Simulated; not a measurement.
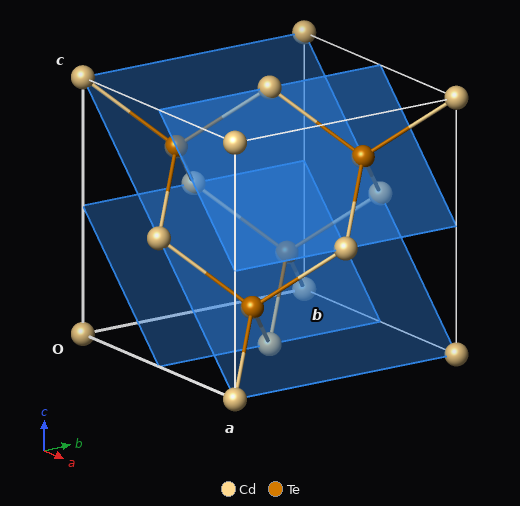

For CdTe, the end point of a relaxation with DFT, r2SCAN+rVV10, plane waves, PAW: every member of one family of equally spaced planes, hx + ky + lz = a whole number, that cuts the unit cell is shaded (one member passes through the origin O, touching the cell only at an edge or corner). All values are computed from the atomic coordinates in the standard setting (tolerance 0.002 Å).

a = 6.518 Å, b = 6.518 Å, c = 6.518 Å, α = 90.00°, β = 90.00°, γ = 90.00°.

**Index the planes.**

(2 0 2); the opposite sign names the same planes. The member next to the origin meets the axes a at 1/2, b never, c at 1/2.

**What is the spacing?**

d = 2.305 Å.

**Which atoms of the cell lie in these planes (within 0.03 Å)?**

all 4 Cd, all 4 Te.

Run time: the r2SCAN+rVV10 relaxation behind this (2 atoms in its input) took 16 s of wall time on 2 threads of AMD EPYC 7R13 (Zen 3), with a peak memory of 0.87 GiB. The host was shared, and the program was a development build.
